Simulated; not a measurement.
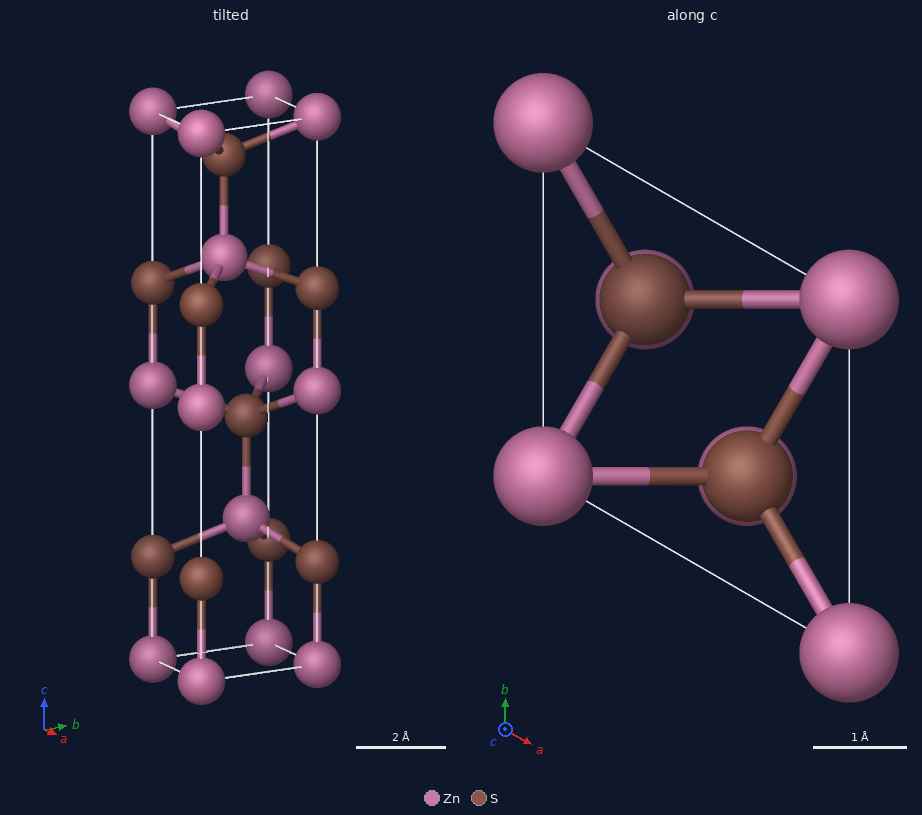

The figure gives a ball-and-stick picture of the atoms, viewed slightly off an axis and along the c axis. Lines trace the edges of the conventional unit cell.

ZnS, space group P6_3mc (No. 186), a = 3.808 Å, b = 3.808 Å, c = 12.466 Å, α = 90.00°, β = 90.00°, γ = 120.00°. The initial geometry was a structure listed in the Materials Project. Earlier steps of the study may have refined or changed the cell and positions. It was the input of a calculation with the program.

This one geometry was computed with an electronic-structure code (DFT, plane waves, PAW) at six levels of theory: PBE0, dielectric-dependent PBE0 (fraction 1/eps_inf of PBE), LC-wPBE, HSE06, LDA and PBE. It was relaxed beforehand with r2SCAN.

Which level gives the highest pressure at this volume, and what does that say about its equilibrium volume?

Answer. Highest: PBE (2.3 GPa), which points to the largest equilibrium volume. Lowest, with the smallest volume: LDA (-4.0 GPa). Levels within 0.5 GPa of each other can't be told apart.

How does the band gap change with the level of theory?

Answer. LDA: a gap of 1.93 eV, direct; PBE: a gap of 2.18 eV, direct; HSE06: a gap of 3.41 eV, direct; dielectric-dependent PBE0 (fraction 1/eps_inf of PBE): a gap of 3.45 eV, direct; PBE0: a gap of 4.08 eV, direct; LC-wPBE: a gap of 8.31 eV, direct.

Collect the results in a table.

Answer.
| level | cutoff (eV) | k-mesh of the run's cell | gap (eV) | pressure (GPa) |
| --- | --- | --- | --- | --- |
| PBE0 | 420 | 6×6×2 | 4.08 | 1.4 |
| dielectric-dependent PBE0 (fraction 1/eps_inf of PBE) | 420 | 6×6×2 | 3.45 | 1.6 |
| LC-wPBE | 420 | 6×6×2 | 8.31 | -2.1 |
| HSE06 | 420 | 6×6×2 | 3.41 | 1.6 |
| LDA | 420 | 12×12×2 | 1.93 | -4.0 |
| PBE | 420 | 12×12×2 | 2.18 | 2.3 |

Gaps are taken on the k-mesh, the band path or extra points of each run.

Time and hardware: 6 timed runs behind this (inputs of 8 atoms) took 16 s to 3.2 min of wall time each (median 2.1 min), on 2 threads of AMD EPYC 7R13 (Zen 3), plus one NVIDIA H100 GPU for 4 of the runs. For example: LDA single point, 16 s on 2 threads; PBE band structure, 31 s on 2 threads; HSE06 single point, 2.5 min on one NVIDIA H100 GPU, with 2 threads; PBE0 single point, 2.8 min on one NVIDIA H100 GPU, with 2 threads. The times give a sense of scale, and aren't a controlled comparison. The hosts were shared with other jobs. The program was a development build.
